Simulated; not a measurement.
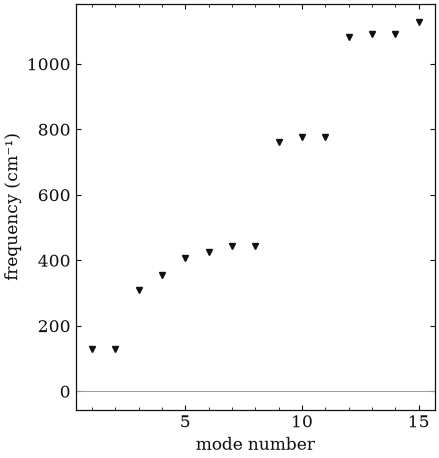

The picture above shows the zone-centre optical phonon frequencies (the three acoustic modes are left out).

Computed with an electronic-structure code: harmonic phonon frequencies at the zone centre with atoms at rest in the given cell, without the long-range term of polar modes, the three translations left out, imaginary frequencies are negative; plane waves with PAW datasets, Γ-centred k mesh. Level: LDA, no spin polarisation.

Q: For which of these solids was it computed?
A. Al₃Cu₂, P-3m1 (No. 164), 13.8 Å³/atom
B. SnO₂, P4_2/mnm (No. 136), 11.9 Å³/atom
C. SiO₂, I-42d (No. 122), 15.0 Å³/atom

A: C, SiO₂: modes from 127.7 to 1127.5 cm⁻¹. The others give: Al₃Cu₂, modes from 133.6 to 375.0 cm⁻¹; SnO₂, modes from 103.6 to 754.8 cm⁻¹.

For Al₃Cu₂, limits of the calculation: metal sensitive to the k mesh.

For SnO₂, limits of the calculation: response not fully shown to be converged on the k mesh.

Time and hardware: 3 timed runs behind this (LDA phonon) took 73 s to 7.9 min of wall time each, on 2 threads of various AMD EPYC and Arm Neoverse processors. The hosts were shared, and the program was a development build.
